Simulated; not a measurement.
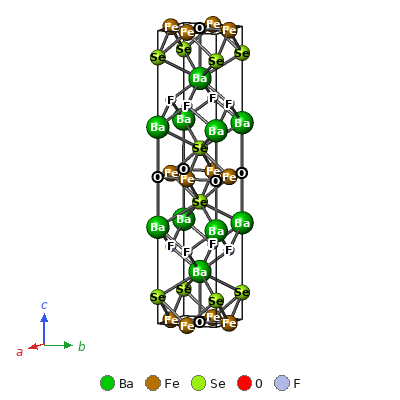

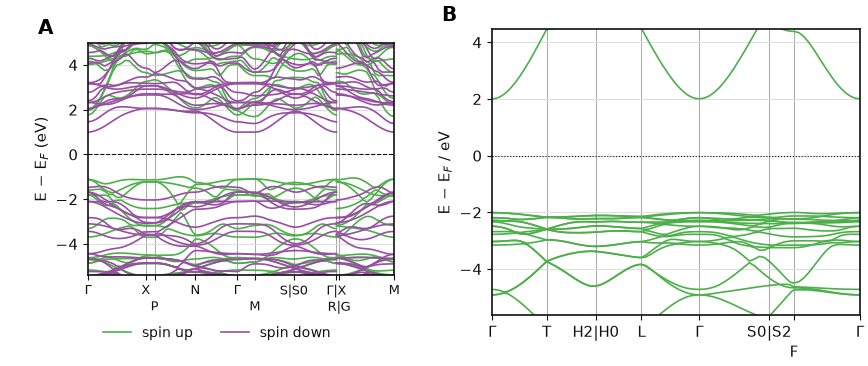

The first picture shows a structure, the second two computed band structures of different materials (energies from the Fermi level, put mid-gap where there is a gap). The structure was calculated with DFT PBE+U, scalar-relativistic, plane waves, PAW, Ueff = 5.3 eV on Fe d, spin-polarised.

Which plot belongs to the structure shown?

A. The structure is Ba$_{2}$Fe$_{2}$Se$_{2}$OF$_{2}$, space group I4/mmm (No. 139), 9 atoms in the cell, and the calculation gives a gap of 2.0 eV. The other plot: B is InF$_{3}$, space group R-3c (No. 167), 8 atoms in the cell (PBE, gap 4.0 eV).

Run times: of two timed runs behind this, the shorter needed 60 s of wall time and the longer 5.2 min, on 2 threads of Arm Neoverse V1 or Intel Xeon Platinum 8488C (Sapphire Rapids). Shared hosts; development build.
